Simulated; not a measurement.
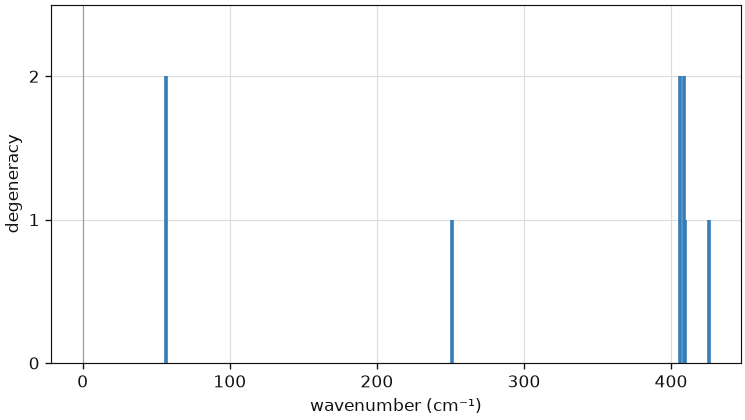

Computed with an electronic-structure code: harmonic phonon frequencies at the zone centre with atoms at rest in the given cell, without the long-range term of polar modes, the three translations left out, imaginary frequencies are negative; plane waves with PAW datasets, Γ-centred k mesh. Level: PBE, no spin polarisation.

```
      setting            value
  wave cutoff           420 eV
       k mesh          12×12×6
  occupations            fixed
     pressure           15 GPa
phonon method  linear response
```

Structure:
```yaml
crystal:
  lattice:
    - [3.69643, 0.00000, 0.00000]
    - [-1.84821, 3.20120, 0.00000]
    - [0.00000, 0.00000, 6.11435]
  atoms:
    - { symbol: Ga, position: [0.66667, 0.33333, 0.50068] }
    - { symbol: Ga, position: [0.33333, 0.66667, 0.00068] }
    - { symbol: P, position: [0.66667, 0.33333, 0.87332] }
    - { symbol: P, position: [0.33333, 0.66667, 0.37332] }
```

**Figure.** Zone-centre optical phonon frequencies (the three acoustic modes are left out) for GaP, space group P6_3mc (No. 186).

No frequency is imaginary, so the structure is stable to these displacements (zone-boundary modes weren't tested here). The highest mode lies at 426.1 cm⁻¹ (without the field of polar modes). The optical modes lie at 56.4 (×2), 250.8, 406.4 (×2), 408.6 (×2), 409.2, 426.1 cm⁻¹.

Limits of the calculation: response not fully shown to be converged on the k mesh.

Input of the run:
```
crystal:
  lattice:
    - [3.6964257932, 0.0, 0.0]
    - [-1.8482128966, 3.2011986401, 0.0]
    - [0.0, 0.0, 6.1143475054]
  atoms:
    - { symbol: Ga, position: [0.6666666667, 0.3333333333, 0.500676947] }
    - { symbol: Ga, position: [0.3333333333, 0.6666666667, 0.000676947] }
    - { symbol: P, position: [0.6666666667, 0.3333333333, 0.873323053] }
    - { symbol: P, position: [0.3333333333, 0.6666666667, 0.373323053] }
basis:
  ecutwfc: 420
kpoints:
  mp_grid: { grid: [12, 12, 6] }
hamiltonian:
  xc: pbe
scf:
  occupations: { method: fixed }
output:
  eigenvalues: true
phonons:
  method: dfpt
  dielectric: true
  rigid_motions: translations
  eigenvectors: true
```

Launched with:
```bash
dft run input.yaml --threads 1 --pin off --max-ram 3072MiB --backend cpu --events-out ev --progress --plain --runs-dir out
```

The PBE phonon run behind this took 5.5 min of wall time on one thread of Intel Xeon Platinum 8488C (Sapphire Rapids), with a peak memory of 1.9 GiB. The host was shared with other jobs. The program was a development build.
